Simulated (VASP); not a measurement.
The compound is CeH2 (space group Fm-3m, No. 225), taken as an entry of the Crystallography Open Database, as set up for an electronic-structure calculation.

```xyz
12
Lattice="5.5900 0.0000 0.0000 0.0000 5.5900 0.0000 0.0000 0.0000 5.5900" Properties=species:S:1:pos:R:3 pbc="T T T"
Ce    0.0000    0.0000    0.0000
H     1.3975    1.3975    4.1925
H     1.3975    4.1925    4.1925
Ce    0.0000    2.7950    2.7950
H     1.3975    4.1925    1.3975
H     1.3975    1.3975    1.3975
Ce    2.7950    0.0000    2.7950
H     4.1925    1.3975    1.3975
H     4.1925    4.1925    1.3975
Ce    2.7950    2.7950    0.0000
H     4.1925    4.1925    4.1925
H     4.1925    1.3975    4.1925
```

Describe how the polyhedra about Ce are linked (bonds: Ce–H below 2.7 Å).

Ce: CeH8 cube, sharing edges with twelve neighbours.

They form a three-dimensional framework of edge-sharing cubes.

Centre to centre across a shared edge: 3.95 Å.

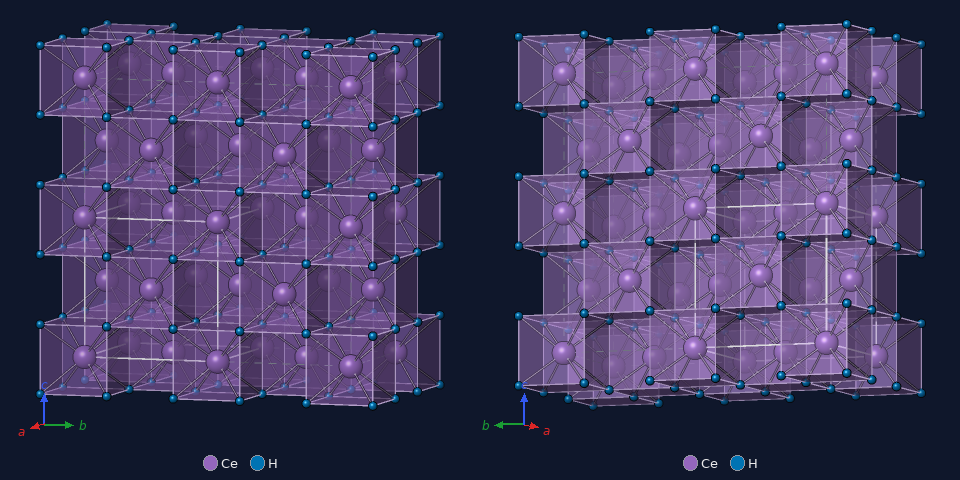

Polyhedra are drawn about Ce (bonds: Ce–H below 2.7 Å); other atoms are plain spheres. Two views of the same piece.

The PBE single point behind this (3 atoms in its input) took 2.4 min of wall time on one MPI rank of Intel Xeon Platinum 8375C (Ice Lake). Launch command: `mpirun -np 1 vasp_std > vasp.out`. The host was shared with other jobs, which can slow a run.
